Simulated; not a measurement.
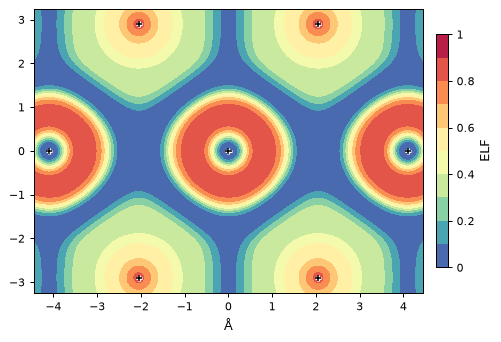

The electron localisation function on a plane through atoms (crosses mark nuclei in the plane).

These are results of DFT, r2SCAN, plane waves, PAW, not measurements.

Candidates:
A. RbAu, a = 4.10 Å, b = 4.10 Å, c = 4.10 Å, α = 90.00°, β = 90.00°, γ = 90.00°. Space group Pm-3m; a structure from a database of computed crystals, not necessarily the ambient phase; started from the database structure prototype, which need not be the ambient phase.
B. MgAl2C2, a = 5.84 Å, b = 3.19 Å, c = 5.78 Å, α = 90.00°, β = 90.00°, γ = 90.00°. Space group C2/m; a structure from a database of computed crystals, not necessarily the ambient phase; started from the database structure prototype, which need not be the ambient phase; changed on purpose from its base cell (uniaxial x strain -5.6%); computed pressure about 11 GPa in this cell.

Which candidate gave the map?

Candidate A: RbAu on the (110) plane of the conventional cell, which holds Rb and Au. Rb–Au (3.55 Å): the ELF is about 0.05 at the midpoint: no shared electron pair shows on this line.

Of two timed runs behind this (r2SCAN single point; inputs of 2 to 5 atoms), the shorter took 1.3 s of wall time and the longer 8.7 s, on 4 threads of Arm Neoverse V1 or Arm Neoverse V2. The hosts were shared with other jobs. The program was a development build.
